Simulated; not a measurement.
The input:

```yaml
crystal:
  lattice:
    - [-2.0000686112, 2.0000686112, 5.1236788559]
    - [2.0000686112, -2.0000686112, 5.1236788559]
    - [2.0000686112, 2.0000686112, -5.1236788559]
  atoms:
    - { symbol: Sn, position: [0.0, 0.0, 0.0] }
    - { symbol: Sn, position: [0.75, 0.25, 0.5] }
    - { symbol: O, position: [0.54652259, 0.04652259, 0.5] }
    - { symbol: O, position: [0.20347741, 0.20347741, 0.0] }
    - { symbol: O, position: [0.95347741, 0.45347741, 0.5] }
    - { symbol: O, position: [0.79652259, 0.79652259, 0.0] }
hamiltonian:
  xc: pbe
  pseudopotentials: { kind: paw_fr }
magnetization:
  noncollinear: true
  spin_orbit: true
kpoints:
  mp_grid: { grid: [7, 7, 7] }
  band_path:
    path:
      - [[0.0, 0.0, 0.0], [-0.5, 0.5, 0.0], [-0.5, 0.5, -0.0761896521], [-0.2880948261, 0.2880948261, -0.2880948261], [0.0, 0.0, 0.0], [0.5, 0.5, -0.5], [0.2880948261, 0.7119051739, -0.7119051739], [0.0, 0.5, -0.5], [-0.25, 0.75, -0.25], [0.0761896521, 0.9238103479, -0.5], [0.5, 0.5, -0.5]]
      - [[-0.5, 0.5, 0.0], [-0.25, 0.75, -0.25]]
    npoints: 14
scf:
  occupations: { method: fermi_dirac, width: 0.05 }
  n_extra_bands: 15
output:
  forces: true
  stress: true
  eigenvalues: true
  fatbands: false
```

System: SnO₂, space group I4_1/amd, 6 atoms in the primitive cell.

Level of theory: PBE, built-in PAW, spin-orbit coupling, no magnetisation, 7×7×7 k mesh, 420 eV cutoff, Fermi-Dirac smearing of 0.05 eV.

Predict the main features of the band structure. The path is Γ–X–Y–Σ–Γ–Z–Σ1–N–P–Y1–Z|X–P.

The material is gapped. The gap along this path is 1.65 eV and indirect, from the valence-band top at P to the conduction-band bottom at Γ; the smallest direct gap is 2.03 eV, at Γ. At X the top valence band lies only 0.05 eV lower. The top valence band spans 0.6 eV and the lowest conduction band 5.7 eV. The direct gaps are 6.88 eV at Y1, 2.03 eV at Γ and 5.37 eV at N.

LDA, GGA and most meta-GGA functionals understate gaps. The cell is at 6 GPa in this functional. The usual form of SnO2 is rutile. In reduced coordinates of the cell that was run, X is (−0.5, 0.5, 0), Y is (−0.5, 0.5, −0.076), Σ is (−0.288, 0.288, −0.288), Z is (0.5, 0.5, −0.5), Σ1 is (0.288, 0.712, −0.712), N is (0, 0.5, −0.5), P is (−0.25, 0.75, −0.25) and Y1 is (0.076, 0.924, −0.5).

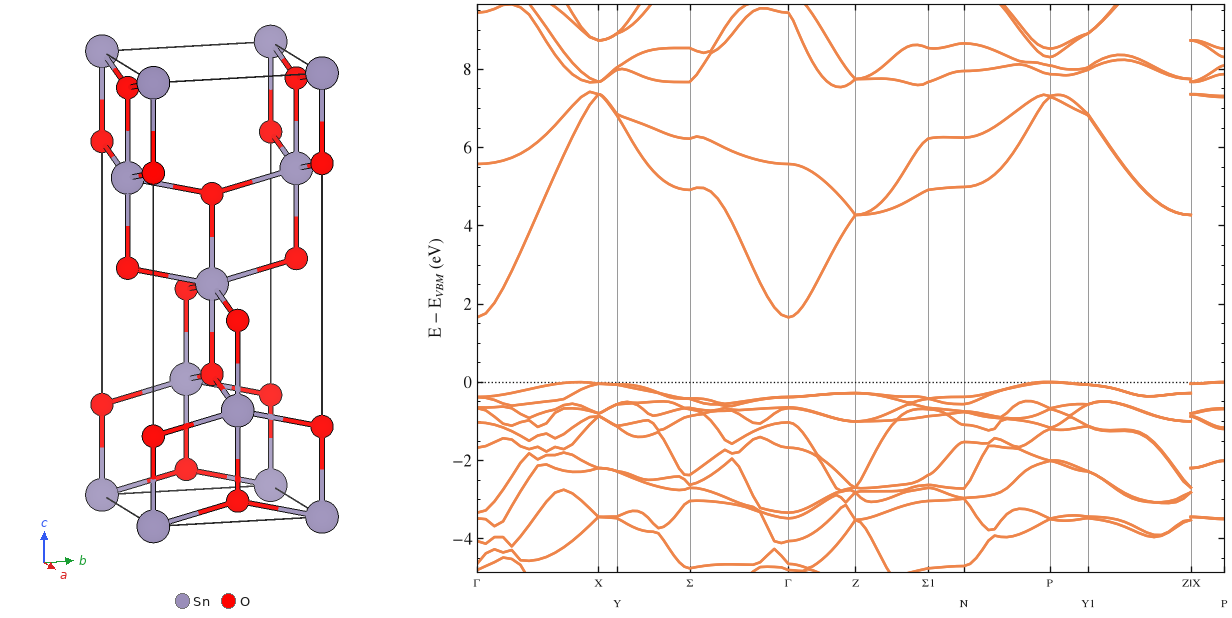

Band structure, beside the structure. Energies are counted from the top of the valence band.

Run time: the PBE band structure with spin-orbit coupling behind this (6 atoms in its input) took 28 s on 2 threads of AMD EPYC 9R45 (Zen 5), with a peak memory of 1.1 GiB. The command was `dft run input.yaml --threads 2 --pin off --max-ram 5632MiB --backend cpu --events-out ev --progress --plain --runs-dir out`. The host was shared with other jobs. The program was a development build.
